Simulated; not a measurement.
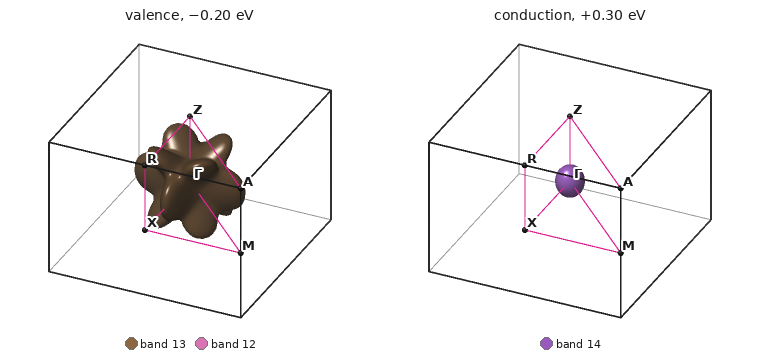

AlGaN2 (P-4m2): constant-energy surfaces at both band edges (energies from each edge).

Level of theory: DFT PBE, scalar-relativistic, plane waves, PAW; levels and slopes on a dense k mesh at the converged density. No spin polarisation. Mesh 26×26×20, interpolated with the band slopes. Cell and positions as given, without relaxation (residual pressure 5 GPa). The cell comes from a database of computed structures, not from a measurement.

Masses come from a second pass at points close to the extrema; at the energies drawn a band may no longer be parabolic.

Is the gap direct or indirect, and how large does the calculation make it?

The gap is direct, 2.83 eV at this level of theory (semilocal functionals give gaps that are too small, and can reorder valleys that lie close).

Give the valleys and their effective masses.

Valence band (extrema up to 0.20 eV from the edge): one maximum at Γ, two bands meeting there, with masses of 0.20 and 9.21 mₑ along x, 0.20 and 9.21 mₑ along y and 1.14 mₑ along z. Band 13 forms the valence edge; band 12 meets it there.
Conduction band (extrema up to 0.30 eV from the edge): one minimum at Γ, principal masses 0.23, 0.23 and 0.31 mₑ. Band 14 forms the conduction edge.

Where one band's surface lies inside another's, the outer one hides all or part of it.

Spin-orbit coupling, left out here, can split bands that meet at an edge and change their masses.

Cost: 81 s on 1 thread of Arm Neoverse V2, with other jobs on the host, peak memory 0.67 GiB.
